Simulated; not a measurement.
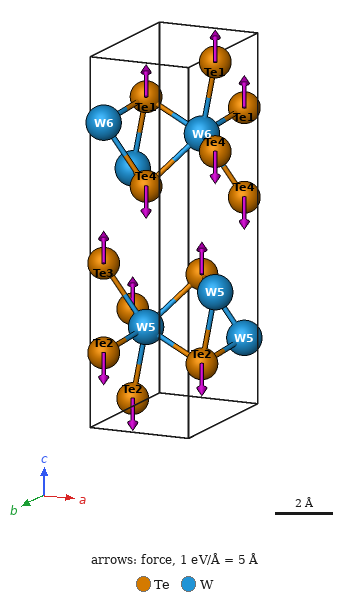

Starting geometry of a crystal of Te$_{2}$W (built on the database structure type) with the computed forces as purple arrows. Style: ball-and-stick. Shown: the cell of the calculation, from a free direction.

Level of theory: DFT, PBE-D3(BJ), plane waves, PAW. Settings: plane-wave cutoff 420 eV; k-point mesh 12 × 12 × 2; occupations fermi dirac; smearing width 0.02 eV; no spin polarisation; cell and atoms relaxed; force threshold 0.005 eV/Å.

Q: What follows when this structure is relaxed?

A: It isn't relaxed: the largest force vector, on Te atoms, is 0.26 eV/Å. The atoms end up moving mostly along the starting forces (cosine between the two patterns 1.00). The largest moves relative to the cell, 0.17 Å, are those of Te1, Te2, Te3 and Te4. Te2 goes along −c. W stays in place. Cell: a = b 3.562 → 3.500 Å (−1.7 %), c 14.847 → 13.743 Å (−7.4 %). Volume −10.6 %. Among the contacts that change: Te1–W6 2.729 → 2.723 Å. The space group stays P6_3/mmc (No. 194). The energy falls by 32.8 meV per atom in 5 accepted moves (7 points after the start). Largest force component: 0.26 eV/Å at the start, 0.00072 eV/Å at the end. The pressure goes from −1.70 to 0.00 GPa. The line search rejected the trial step at point 1 of the run, counted from 0. The SCF was repeated once at an unchanged geometry on a basis and grid sized afresh for the cell, which shifted the energy by 0.5 meV per atom at most. Cost: 47 s on 2 threads of AMD EPYC 7R13 Processor (Zen 3), with other jobs on the host, peak memory 0.75 GiB.
